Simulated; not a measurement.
**La3Tl: densities and their changes**

Space group Pm-3m.

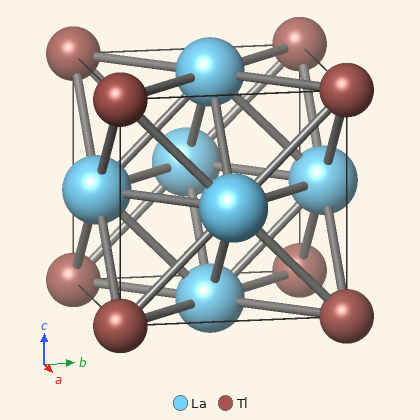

The conventional cell.

The calculation's input:

```
crystal:
  lattice:
    - [5.06, 0.0, 0.0]
    - [0.0, 5.06, 0.0]
    - [0.0, 0.0, 5.06]
  atoms:
    - { symbol: La, position: [0.0, 0.5, 0.5] }
    - { symbol: La, position: [0.5, 0.0, 0.5] }
    - { symbol: La, position: [0.5, 0.5, 0.0] }
    - { symbol: Tl, position: [0.0, 0.0, 0.0] }
basis:
  ecutwfc: 420
  fft_grid_basis: typed
kpoints:
  mp_grid: { grid: [8, 8, 8] }
hamiltonian:
  xc: pbe
  pseudopotentials: { kind: paw }
scf:
  occupations: { method: gaussian, width: 0.05 }
output:
  forces: true
  stress: true
  eigenvalues: true
  bader: true
  write_density: true
  volumetric_format: npy
  elf: true
```

Launched as:

```sh
dft run input.yaml --threads 1 --pin off --max-ram 2560MiB --backend cpu --events-out ev --progress --plain --runs-dir out
```

The picture shows the conventional cell (a = 5.06 Å, b = 5.06 Å, c = 5.06 Å, α = 90.00°, β = 90.00°, γ = 90.00°).

These are results of an electronic-structure code, DFT PBE, scalar-relativistic, plane waves, PAW, not measurements.

Core electrons are frozen (PAW), so the maps are meaningful between the atoms, not at the nuclei.

## 1. Bonding charge

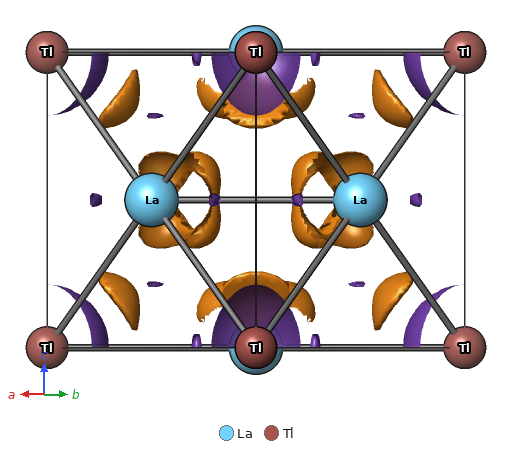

Deformation density (self-consistent density less superposed neutral spherical atoms): orange surfaces at +0.015 and purple ones at −0.015 e/Å³, in the conventional cell seen along [110] (the regions close to the nuclei are left out). Cores are masked to 1.0 Å (La) and 0.9 Å (Tl).

Where does charge go when the atoms form this crystal?

La–La (3.58 Å): Δρ is about zero at the midpoint.
- La–Tl (3.58 Å): Δρ is +0.010 e/Å³ at the midpoint.
- Over the whole cell, outside the masked cores, the largest gain lies at the edge of the masked core of La, and the largest loss lies at the edge of the masked core of Tl.
- In all about 0.18 e an atom is rearranged against the free atoms.
- Bader charges: La +0.50 and Tl −1.49 e. Among metals such charges hang on how the charge between the atoms is shared out.

## 2. States by energy

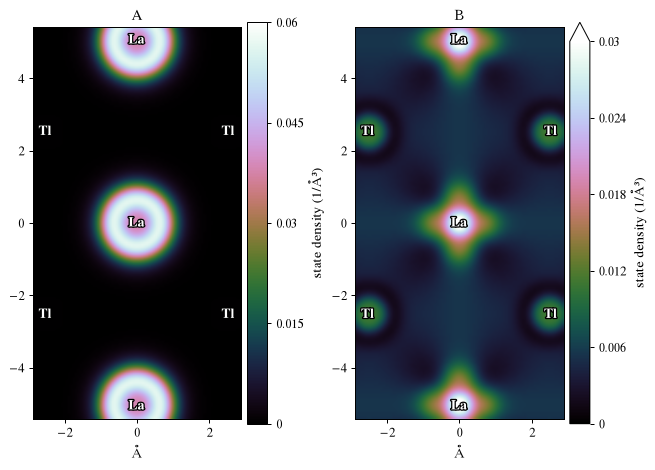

La3Tl: densities of the states in two energy windows, on the (100) plane of the conventional cell.

Match the panels to the energy ranges (zero at the Fermi level): −17.6 to −15.8 eV and −0.25 to +0.25 eV.

Panel A: −17.6 to −15.8 eV, a separate group of bands (semicore or deep states), mainly La 5p (95 %).
Panel B: −0.25 to +0.25 eV, the states at the Fermi level, mainly La 5d (75 %), La 4f (10 %) and Tl 6p (10 %) (semilocal functionals place f levels too near the Fermi level).
The characters are Löwdin shares on a minimal set of atomic orbitals.

## 3. Change of volume

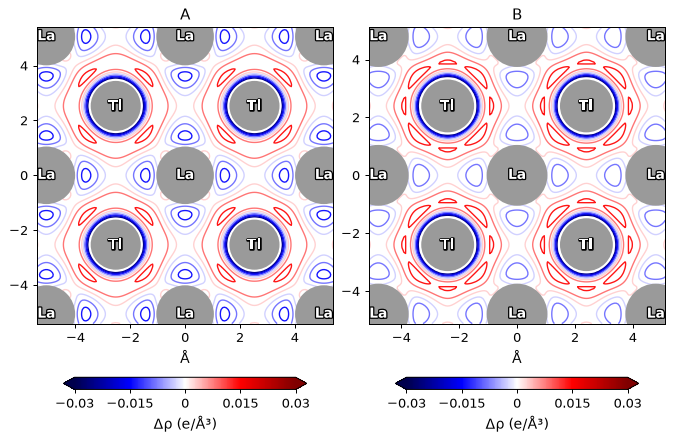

La3Tl: deformation density on the (100) plane of the conventional cell at two volumes, with the same fractional coordinates and one colour scale. Grey discs cover the cores.

How do the two volumes compare, and how does the bonding charge respond?

A is the larger cell: B has 85 % of the volume of A.
- From A to B, La–Tl goes from 3.58 to 3.39 Å, and Δρ at its midpoint from +0.010 to +0.012 e/Å³.
- The pressure is 0.5 GPa in A and 9.6 GPa in B.
- The rearranged charge is 0.18 e an atom in A and 0.18 e in B.

## 4. Taking out a sublattice

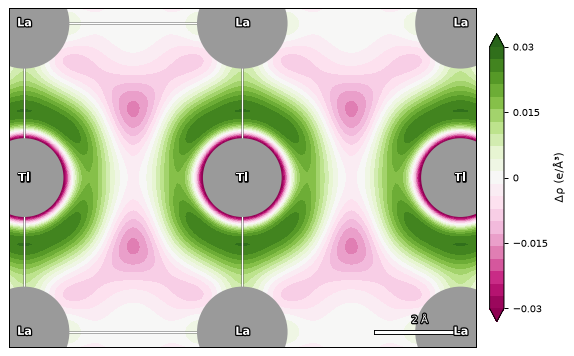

*Density of the crystal less the densities of its Tl sublattice and of the rest (La), each computed alone with the atoms in place (the rest without spin, the Tl sublattice without): a map on the (101) plane of the conventional cell, with grey discs over the atomic cores. Cores are masked to 1.0 Å (La) and 0.9 Å (Tl).*

Which way does charge flow, and where does it go?

Over the whole cell, outside the masked cores, the largest gain, 0.03 e/Å³, lies 1.5 Å from a thallium nucleus and 2.0 Å from a lanthanum one, and the largest loss lies at the edge of the masked core of Tl.
- About 0.7 e is rearranged for each Tl atom.
- By Bader's partition Tl carries −1.49 e, so it takes electrons from the rest. Among metals such charges hang on how the charge between the atoms is shared out.

What is E(crystal) − E(Tl sublattice) − E(rest) for each Tl atom?

E(crystal) − E(Tl sublattice) − E(rest) is −4.1 eV for each Tl atom (negative: bound). The references are the frozen sublattices, not the elements, so this isn't a formation energy. A moment in a sublattice run without spin would make it less negative.

## 5. Putting it together

The two pressures give a mean stiffness −ΔP/Δln V of about 56 GPa over this range, with the atoms held at their fractional positions.

Run times: 39 s (base cell), 18 s (state densities), 35 s (scaled cell), 23 s (the rest) and 7.7 s (sublattice Tl), on 1 thread of Arm Neoverse N1 (shared host).
